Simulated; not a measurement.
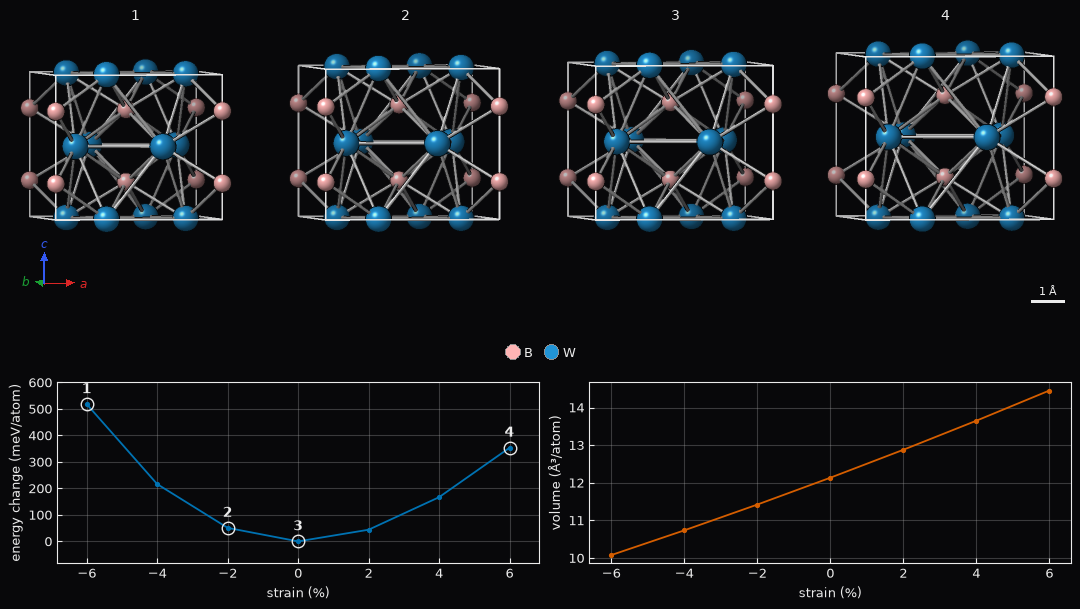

Members of a series of calculations on crystalline BW$_{2}$ (set up in I4/mcm), marked on the first curve. The picture is a ball-and-stick view of the cell of the calculation, seen from a free direction.

All numbers below come from DFT PBEsol, scalar-relativistic, plane waves, PAW. (plane-wave cutoff 420 eV; k-point mesh 6 × 6 × 8; occupations gaussian; smearing width 0.1 eV; no spin polarisation)

Q: Describe the series.

A: Equal strain along all axes, cell held, atoms relaxed. 1 (strain −6.0 %): energy change 518 meV/atom, volume 10.08 Å³ per atom. 2 (strain −2.0 %): energy change 51.1 meV/atom, volume 11.42 Å³ per atom. 3 (strain 0.0 %): energy change 0.0 meV/atom, volume 12.13 Å³ per atom. 4 (strain 6.0 %): energy change 354 meV/atom, volume 14.45 Å³ per atom. The rest compares 1 with 4. The volume changes by +43.4 %, with a = b 5.204 → 5.868 Å (+12.8 %), c 4.466 → 5.036 Å (+12.8 %). Some distances before and after: W–W 2.841 → 3.228 Å, W–W 2.485 → 2.856 Å, W–W 2.736 → 3.073 Å.

Wall time of the runs with 12 atoms in the input, where recorded: PBEsol single point, 55 s; PBEsol relaxation (6 runs), 2.9 to 4.7 min each. They ran on one thread of Arm Neoverse N1. Each time covers all that its run computed. The hosts were shared, and the program was a development build.
